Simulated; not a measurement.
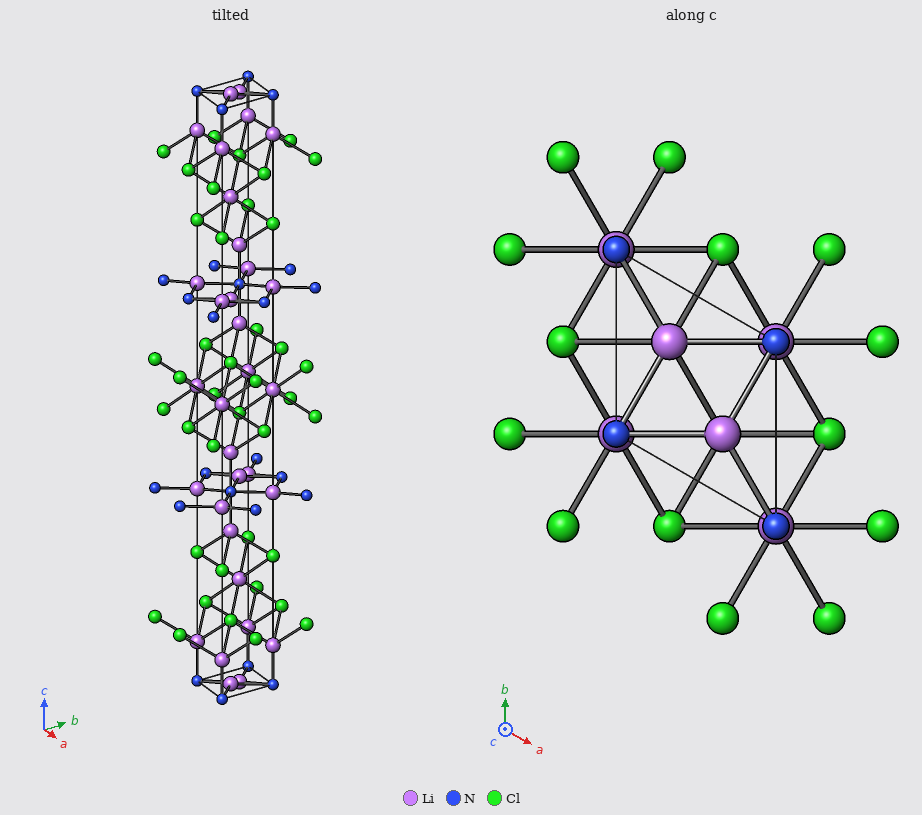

A ball-and-stick picture of a crystal structure, seen slightly off an axis and along the c axis. The conventional unit cell is drawn as a box. Some atoms of the next cells are drawn as well.

Li$_{5}$NCl$_{2}$, space group R-3m (No. 166), a = 3.623 Å, b = 3.623 Å, c = 28.563 Å, α = 90.00°, β = 90.00°, γ = 120.00°. Its origin is a structure listed in the Materials Project. Earlier steps of the study, as a rule a relaxation of our own, may have changed the cell and positions, so they can lie some per cent off the listed ones. It was run through an electronic-structure code as a DFT input.

This one geometry was computed with an electronic-structure code (DFT, plane waves, PAW) at four levels of theory: r2SCAN, HSE06, PBE and PBE0. It was relaxed beforehand with r2SCAN.

Q: How does the band gap change with the level of theory?

A: PBE: a gap of 2.11 eV, indirect; r2SCAN: a gap of 2.55 eV, indirect; HSE06: a gap of 3.12 eV, indirect; PBE0: a gap of 3.82 eV, indirect.

Q: Collect the results in a table.

A:
| level | cutoff (eV) | k-mesh of the run's cell | gap (eV) | pressure (GPa) |
| --- | --- | --- | --- | --- |
| r2SCAN | 500 | 8×8×8 | 2.55 | 0.0 |
| HSE06 | 420 | 6×6×6 | 3.12 | -0.2 |
| PBE | 420 | 8×8×8 | 2.11 | 0.9 |
| PBE0 | 420 | 6×6×6 | 3.82 | -0.3 |

Gaps are taken on the k-mesh, the band path or extra points of each run.

Wall time of the runs with 8 atoms in the input: PBE band structure, 2.1 s; r2SCAN single point, 3.3 s; PBE0 single point, 2.2 min; HSE06 single point, 2.2 min. They ran on 4 threads of Intel Xeon Platinum 8559C (Emerald Rapids). The times give a sense of scale, and aren't a controlled comparison. The hosts were shared with other jobs. The program was a development build.
